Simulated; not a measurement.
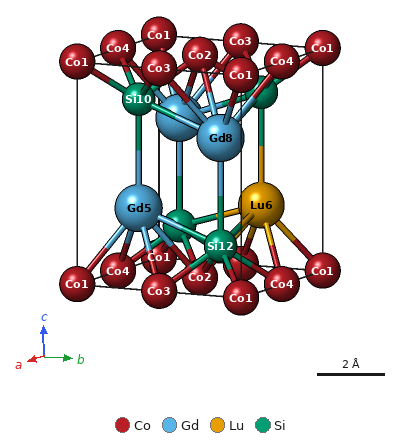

Figure 1. The structure (ball-and-stick view of the cell of the calculation, seen slightly off an axis; atoms are numbered from 1 in the order of the input). An atom can appear more than once, as a periodic image.

Run report: Gd$_{3}$LuCo$_{4}$Si$_{4}$, single-point calculation (part 1 of 2)

- system: Gd$_{3}$LuCo$_{4}$Si$_{4}$ (12 atoms in the cell)
- method: DFT, PBE, plane waves, PAW, spin-polarised

The structure derives from a Materials Project entry. Figures and captions count atoms from 1; the log counts them from 0 in places.

## Log
```
Warning: 1 symmetry operations that the atoms keep within the bar at which the run's group was sought (crystal.symmetry.tolerance 1.0e-5, or twice it) were not taken beside the 1 unitary ones that the detection took (of a slab, those that keep its plane). If the more symmetric cell is meant, write the vectors of crystal.lattice to more decimals, or, with the positions in fractional coordinates, give it by lengths and angles (which lays the cell in the standard orientation, to which the deck's other Cartesian keys then refer), with the lengths that are meant to be equal typed equal, the angles likewise, and each angle that the symmetry fixes typed at its exact value (of a frozen-density pass: in the run whose state it reads). The detection then takes those 1 too, where the atoms keep them as a group. The lattice (crystal.lattice as typed, or as saved on a frozen-density pass laid at its state's geometry) misses each of them by more than the tolerance, the farthest off changing a squared length by the fraction 8.4e-5. The run does not impose them: its cell is that one, or, where this deck is also told that its lattice was moved onto its group, that cell laid onto the operations that were taken. If the cell is strained on purpose, what lies past the tolerance is rightly left out.
Engine: dft, x86_64-unknown-linux-gnu
Pseudopotentials: kind: paw
Pseudopotential: Co, paw, valence charge 17, recommended cutoff 420 eV (normal), Co.paw
Pseudopotential: Gd, paw, valence charge 18, recommended cutoff 420 eV (normal), Gd.paw
Pseudopotential: Lu, paw, valence charge 25, recommended cutoff 420 eV (normal), Lu.paw
Pseudopotential: Si, paw, valence charge 4, recommended cutoff 420 eV (normal), Si.paw
Functional definition: PBE
  parameter kappa = 0.804
  parameter beta = 0.06672455060314922
  exchange = pbe_x(kappa = kappa, mu = beta*pi^2/3)
  correlation = pbe_c(beta = beta)
Crystal: 12 atoms, lattice volume = 209.359 Å³
Basis set: ecut = 500 eV, 5301 PW (Γ), exchange–correlation on 90×90×100 points (8 copies of the dense FFT grid, shifted against one another)
Bands: 111, of which v1, the nominal top of the filled ones, is band 82 counted from 1 (81 counted from 0)
Symmetry: 1 space group operations
Space group: P1 (ITA 1), of the structure as read, at distance tolerance 5.9e-5 Å
Magnetic group: BNS 1.1 (UNI 1), of the structure as read, at distance tolerance 5.9e-5 Å
k-points: 36 of 64 (time reversal used)
Non-local potential: Co, projectors of the file, l = 0: 3, l = 1: 2, l = 2: 3, l = 3: 1
Non-local potential: Gd, projectors of the file, l = 0: 3, l = 1: 2, l = 2: 2, l = 3: 3
Non-local potential: Lu, projectors of the file, l = 0: 3, l = 1: 2, l = 2: 2, l = 3: 3
Non-local potential: Si, projectors of the file, l = 0: 2, l = 1: 2, l = 2: 2
PAW form: soft (Blöchl's): semilocal exchange-correlation on the pseudo side does not see the compensation charge
PAW one-centre angular grid: Co, 590 points (default); XC on 64 Gauss nodes
PAW one-centre angular grid: Gd, 590 points (default); XC on 64 Gauss nodes
PAW one-centre angular grid: Lu, 590 points (default); XC on 64 Gauss nodes
PAW one-centre angular grid: Si, 110 points (default); XC on 64 Gauss nodes
Initial density: superposition of atomic densities (chi_scale 0.1, normalization cell, long waves kept (reshape's long-wave potential 0.07 eV rms))
Starting moments: Σ|m| = 21.64 μB on 7 of 12 sites
Initial wavefunctions: pseudopotential atomic-orbital guess
Functional: x = pbe(κ = 0.804, μ = 0.2195149727645171), c = pbe(β = 0.06672455060314922)
SCF iter   1: F=—  HF=-65781.512634 eV  |F-HF|=—  |Δ(HF+E_count)|=         —  Δρ=2.09e-1 (↑1.83e-1 ↓2.09e-1)  dr2=4.96e1  dr2_m=5.83e1  M=22.019 μB ∫|m|=23.720 μB  β_m=1.00  ethr=3.10e-3  ⟨swp⟩=6.4  Hψ=35703  notcnv=0  defer=53
preconditioner: auto → Kerker (q_TF=auto, 2.617 Å⁻¹)  [metal: Δε(μ)=0.007 eV  Ē_g=8.789 eV  σ=0.050 eV  W_gap=0.08  n_scr=64 (ndim 8)  ℏωp=28.5 eV  f_vac=0.000  D(μ)=7.47/eV (n_scr^D=64)]
spin=Collinear: Kerker preconditioning applied to the charge; magnetization (m = ρ↑ − ρ↓) channel mixes plain (no charge-response kernel on spin).
SCF iter   2: F=—  HF=-65770.968558 eV  |F-HF|=—  |Δ(HF+E_count)|=    1.05e1  Δρ=9.14e-2 (↑9.14e-2 ↓8.22e-2)  dr2=6.10e1  dr2_m=8.06e-1  M=21.585 μB ∫|m|=22.323 μB  β_m=0.30  ethr=3.10e-3  ⟨swp⟩=4.2  Hψ=22160  notcnv=0  defer=958
SCF iter   3: F=—  HF=-65777.528666 eV  |F-HF|=—  |Δ(HF+E_count)|=    6.56e0  Δρ=2.49e-2 (↑1.60e-2 ↓2.49e-2)  dr2=2.04e0  dr2_m=1.78e-1  M=21.531 μB ∫|m|=22.448 μB  β_m=0.30  ethr=3.10e-3  ⟨swp⟩=3.5  Hψ=16473  notcnv=0  defer=946
SCF iter   4: F=—  HF=-65781.906293 eV  |F-HF|=—  |Δ(HF+E_count)|=    4.38e0  Δρ=2.38e-2 (↑2.16e-2 ↓2.38e-2)  dr2=4.99e0  dr2_m=1.78e-1  M=21.398 μB ∫|m|=22.502 μB  β_m=0.30  ethr=1.25e-3  ⟨swp⟩=2.8  Hψ=15246  notcnv=0  defer=928
SCF iter   5: F=—  HF=-65783.965099 eV  |F-HF|=—  |Δ(HF+E_count)|=    2.06e0  Δρ=1.73e-2 (↑1.73e-2 ↓1.60e-2)  dr2=1.59e0  dr2_m=1.37e-1  M=21.581 μB ∫|m|=22.640 μB  β_m=0.30  ethr=1.25e-3  ⟨swp⟩=3.3  Hψ=12185  notcnv=0  defer=928
SCF iter   6: F=—  HF=-65784.784996 eV  |F-HF|=—  |Δ(HF+E_count)|=   8.20e-1  Δρ=7.30e-3 (↑7.30e-3 ↓5.06e-3)  dr2=6.66e-2  dr2_m=6.29e-2  M=21.688 μB ∫|m|=22.576 μB  β_m=0.30  ethr=9.75e-4  ⟨swp⟩=2.2  Hψ=12786  notcnv=0  defer=923
SCF iter   7: F=—  HF=-65785.251722 eV  |F-HF|=—  |Δ(HF+E_count)|=   4.67e-1  Δρ=8.18e-3 (↑5.20e-3 ↓8.18e-3)  dr2=1.96e-1  dr2_m=3.69e-2  M=21.791 μB ∫|m|=22.540 μB  β_m=0.30  ethr=4.09e-5  ⟨swp⟩=2.8  Hψ=15030  notcnv=0  defer=923
SCF iter   8: F=—  HF=-65785.493594 eV  |F-HF|=—  |Δ(HF+E_count)|=   2.42e-1  Δρ=8.27e-3 (↑4.67e-3 ↓8.27e-3)  dr2=2.49e-1  dr2_m=2.19e-2  M=21.815 μB ∫|m|=22.533 μB  β_m=0.30  ethr=4.09e-5  ⟨swp⟩=2.2  Hψ=11440  notcnv=0  defer=923
SCF iter   9: F=—  HF=-65785.606445 eV  |F-HF|=—  |Δ(HF+E_count)|=   1.13e-1  Δρ=5.85e-3 (↑2.95e-3 ↓5.85e-3)  dr2=1.10e-1  dr2_m=1.58e-2  M=21.850 μB ∫|m|=22.535 μB  β_m=0.30  ethr=4.09e-5  ⟨swp⟩=2.4  Hψ=11719  notcnv=0  defer=923
SCF iter  10: F=—  HF=-65785.663853 eV  |F-HF|=—  |Δ(HF+E_count)|=   5.74e-2  Δρ=5.08e-3 (↑2.48e-3 ↓5.08e-3)  dr2=8.95e-2  dr2_m=9.96e-3  M=21.868 μB ∫|m|=22.529 μB  β_m=0.30  ethr=4.09e-5  ⟨swp⟩=1.6  Hψ=9309  notcnv=0  defer=923
SCF iter  11: F=—  HF=-65785.689436 eV  |F-HF|=—  |Δ(HF+E_count)|=   2.56e-2  Δρ=2.63e-3 (↑1.81e-3 ↓2.63e-3)  dr2=1.24e-2  dr2_m=7.25e-3  M=21.888 μB ∫|m|=22.531 μB  β_m=0.30  ethr=4.09e-5  ⟨swp⟩=1.9  Hψ=8932  notcnv=0  defer=919
SCF iter  12: F=—  HF=-65785.703435 eV  |F-HF|=—  |Δ(HF+E_count)|=   1.40e-2  Δρ=1.92e-3 (↑1.92e-3 ↓1.74e-3)  dr2=6.66e-3  dr2_m=4.69e-3  M=21.900 μB ∫|m|=22.525 μB  β_m=0.30  ethr=7.59e-6  ⟨swp⟩=2.0  Hψ=12921  notcnv=0  defer=919
SCF iter  13: F=—  HF=-65785.710486 eV  |F-HF|=—  |Δ(HF+E_count)|=   7.05e-3  Δρ=1.49e-3 (↑1.49e-3 ↓1.07e-3)  dr2=6.35e-4  dr2_m=3.03e-3  M=21.910 μB ∫|m|=22.520 μB  β_m=0.30  ethr=4.08e-6  ⟨swp⟩=2.1  Hψ=10643  notcnv=0  defer=919
Mixer restart at iter 13: flushing history
spin-set hold released at iteration 13 (site moments contracting): the magnetisation degrees of freedom join the quasi-Newton model from the next iteration; the mixer history was flushed
SCF iter  14: F=—  HF=-65785.714209 eV  |F-HF|=—  |Δ(HF+E_count)|=   3.72e-3  Δρ=1.12e-3 (↑9.36e-4 ↓1.12e-3)  dr2=4.38e-4  dr2_m=2.00e-3  M=21.922 μB ∫|m|=22.517 μB  β_m=0.65  ethr=3.89e-7  ⟨swp⟩=2.0  Hψ=12444  notcnv=0  defer=919
SCF iter  15: F=—  HF=-65785.723815 eV  |F-HF|=—  |Δ(HF+E_count)|=   9.61e-3  Δρ=3.95e-3 (↑3.95e-3 ↓3.30e-3)  dr2=9.39e-2  dr2_m=3.03e-4  M=21.943 μB ∫|m|=22.501 μB  β_m=0.42  ethr=2.69e-7  ⟨swp⟩=3.0  Hψ=18201  notcnv=0  defer=919  recentre
SCF iter  16: F=—  HF=-65785.718352 eV  |F-HF|=—  |Δ(HF+E_count)|=   5.46e-3  Δρ=6.56e-4 (↑5.21e-4 ↓6.56e-4)  dr2=1.52e-3  dr2_m=2.70e-4  M=21.958 μB ∫|m|=22.508 μB  β_m=0.49  ethr=2.69e-7  ⟨swp⟩=3.0  Hψ=19329  notcnv=0  defer=921
SCF iter  17: F=—  HF=-65785.718466 eV  |F-HF|=—  |Δ(HF+E_count)|=   1.14e-4  Δρ=8.21e-4 (↑6.65e-4 ↓8.21e-4)  dr2=3.29e-3  dr2_m=1.87e-4  M=21.962 μB ∫|m|=22.507 μB  β_m=0.45  ethr=2.69e-7  ⟨swp⟩=2.0  Hψ=12459  notcnv=0  defer=921
SCF iter  18: F=—  HF=-65785.718454 eV  |F-HF|=—  |Δ(HF+E_count)|=   1.19e-5  Δρ=3.52e-4 (↑1.91e-4 ↓3.52e-4)  dr2=2.18e-4  dr2_m=1.08e-4  M=21.967 μB ∫|m|=22.506 μB  β_m=0.42  ethr=2.69e-7  ⟨swp⟩=2.0  Hψ=11937  notcnv=0  defer=921
SCF iter  19: F=—  HF=-65785.718421 eV  |F-HF|=—  |Δ(HF+E_count)|=   3.36e-5  Δρ=2.07e-4 (↑8.55e-5 ↓2.07e-4)  dr2=1.13e-4  dr2_m=2.57e-5  M=21.974 μB ∫|m|=22.504 μB  β_m=0.60  ethr=1.34e-7  ⟨swp⟩=2.0  Hψ=12358  notcnv=0  defer=921
SCF iter  20: F=—  HF=-65785.718472 eV  |F-HF|=—  |Δ(HF+E_count)|=   5.13e-5  Δρ=4.18e-4 (↑4.18e-4 ↓3.83e-4)  dr2=1.16e-3  dr2_m=2.56e-6  M=21.979 μB ∫|m|=22.502 μB  β_m=0.36  ethr=6.94e-8  ⟨swp⟩=2.0  Hψ=11511  notcnv=0  defer=921  recentre
SCF iter  21: F=—  HF=-65785.718420 eV  |F-HF|=—  |Δ(HF+E_count)|=   5.18e-5  Δρ=2.78e-5 (↑2.78e-5 ↓2.50e-5)  dr2=3.38e-6  dr2_m=6.48e-7  M=21.980 μB ∫|m|=22.501 μB  β_m=0.65  ethr=6.94e-8  ⟨swp⟩=2.0  Hψ=9331  notcnv=0  defer=921
SCF iter  22: F=—  HF=-65785.718087 eV  |F-HF|=—  |Δ(HF+E_count)|=   3.33e-4  Δρ=3.04e-5 (↑3.04e-5 ↓2.57e-5)  dr2=5.13e-6  dr2_m=7.89e-8  M=21.980 μB ∫|m|=22.500 μB  β_m=0.65  ethr=2.07e-9  ⟨swp⟩=2.0  Hψ=12744  notcnv=0  defer=921
SCF iter  23: F=—  HF=-65785.718087 eV  |F-HF|=—  |Δ(HF+E_count)|=   2.01e-8  Δρ=2.40e-5 (↑2.22e-5 ↓2.40e-5)  dr2=3.38e-6  dr2_m=2.77e-8  M=21.980 μB ∫|m|=22.500 μB  β_m=0.50  ethr=2.07e-9  ⟨swp⟩=2.0  Hψ=11848  notcnv=0  defer=921
SCF iter  24: F=—  HF=-65785.718086 eV  |F-HF|=—  |Δ(HF+E_count)|=   3.44e-7  Δρ=9.72e-6 (↑8.05e-6 ↓9.72e-6)  dr2=4.50e-7  dr2_m=1.79e-8  M=21.980 μB ∫|m|=22.500 μB  β_m=0.59  ethr=2.07e-9  ⟨swp⟩=2.2  Hψ=9838  notcnv=0  defer=921
SCF iter  25: F=—  HF=-65785.718086 eV  |F-HF|=—  |Δ(HF+E_count)|=   1.51e-8  Δρ=1.09e-5 (↑1.09e-5 ↓9.36e-6)  dr2=7.08e-7  dr2_m=1.41e-8  M=21.980 μB ∫|m|=22.499 μB  β_m=0.48  ethr=2.76e-10  ⟨swp⟩=2.0  Hψ=12265  notcnv=0  defer=921
SCF iter  26: F=—  HF=-65785.718086 eV  |F-HF|=—  |Δ(HF+E_count)|=   2.20e-8  Δρ=7.28e-6 (↑7.28e-6 ↓6.96e-6)  dr2=3.22e-7  dr2_m=8.77e-9  M=21.980 μB ∫|m|=22.499 μB  β_m=0.40  ethr=2.76e-10  ⟨swp⟩=1.9  Hψ=8154  notcnv=0  defer=921
SCF iter  27: F=—  HF=-65785.718086 eV  |F-HF|=—  |Δ(HF+E_count)|=   1.54e-8  Δρ=6.07e-6 (↑5.42e-6 ↓6.07e-6)  dr2=2.04e-7  dr2_m=4.05e-9  M=21.980 μB ∫|m|=22.499 μB  β_m=0.32  ethr=1.98e-10  ⟨swp⟩=2.0  Hψ=10769  notcnv=0  defer=921
SCF iter  28: F=-65785.718086 eV  HF=-65785.718086 eV  |F-HF|=5.81e-8  |Δ(HF+E_count)|=   6.26e-9  Δρ=3.61e-6 (↑3.61e-6 ↓3.11e-6)  dr2=7.53e-8  dr2_m=3.57e-9  M=21.980 μB ∫|m|=22.499 μB  ethr=6.13e-11  ⟨swp⟩=13.0  Hψ=46647  notcnv=0
SCF 1 converged in 28 iterations: F = -65785.718086 eV  dr2 = 7.53e-8
  greatest PAW one-centre occupation: 1.000 electrons in one spin orbital (limit 2), on the Co atom at site 0 (counted from 0), in its partial waves of l = 1
```

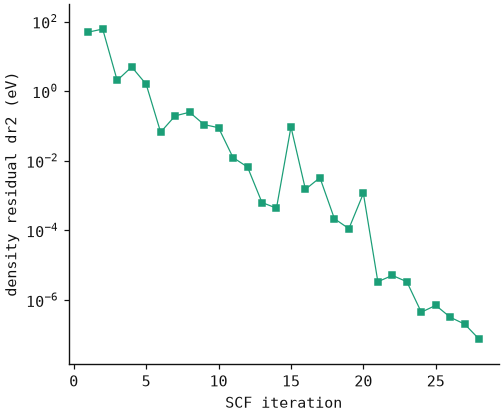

Figure 2. Convergence of the self-consistent field: density residual dr2 against the SCF iteration. The residual falls unevenly and jumps up by a factor of two or more 5 times on the way down.

```
SCF converged after 28 iterations
Magnetization: 21.9797 μB (92.4898 up, 70.5102 down)
Absolute magnetization: 22.5141 μB (∫|ρ↑−ρ↓|, with the PAW one-centre terms)
Spin contamination: 0.1553 ħ² per cell (⟨S²⟩ above its minimum at these occupations)
Per-site moments (μB) at R_I (Å): [(-0.035576221515385156, 0.9592989160098222), (-0.03555121581018868, 0.9593117347472349), (-0.03553182459952441, 0.9592776171329809), (-0.03558160304819962, 0.9593248251865659), (7.044285636885818, 1.2078726014480345), (0.036914445747295334, 1.1877766226428044), (7.031884483708237, 1.2119196193018875), (7.031973790384411, 1.2120753032014928), (-0.009153504687705866, 0.9592776171329809), (-0.018233963327201005, 0.9603677104422866), (-0.011090725681189458, 0.9635613944047443), (-0.011094514404821329, 0.9635703256586553)]
Free energy (F): -65785.718086 eV
Harris-Foulkes:  -65785.718086 eV  (|F-HF|=5.81e-8)
Internal energy: -65785.708348 eV  (E = F + TS)
E sigma→0 (E₀):  -65785.713217 eV
Entropy (-TS):   -0.009738 eV (-0.811 meV/atom)
Fermi energy:    14.348220 eV
--- Per-component energies (eV) ---
  E_band       = -1069.538728
  E_kinetic    = 3633.264815
  E_local      = -29752.115497  (includes V_loc(G=0)·N_el)
  E_nonlocal   = 3354.370278
  E_hartree    = 12831.017029
  E_xc         = -1788.141046
  E_vxc        = -2042.739398  (∫ρ·V_xc dr)
  E_paw        = -34832.761894  (= ΣΔE_a)
  E_vpaw       = -1924.345745  (= ΣTr[D̂ρ^β])
  E_aug_tail   = 0.000182  (compensation charges beyond the density's cutoff)
  E_ewald      = -19231.342215
  E_smearing   = -0.009738  (= −TS)
  E_closure    = -0.000000  (closes the sum)
  Σ components = -65785.718086   (vs F -65785.718086, Δ=0.00e0)
```

The run behind this (12 atoms in its input) took 39 s on 8 threads of Intel Xeon 6975P-C (Granite Rapids), with a peak memory of 2.5 GiB. The command was `dft run input.yaml --threads 8 --pin off --max-ram 14336MiB --backend cpu --events-out ev --progress --plain --runs-dir out`. The host was shared, so the time is rough. The program was a development build.
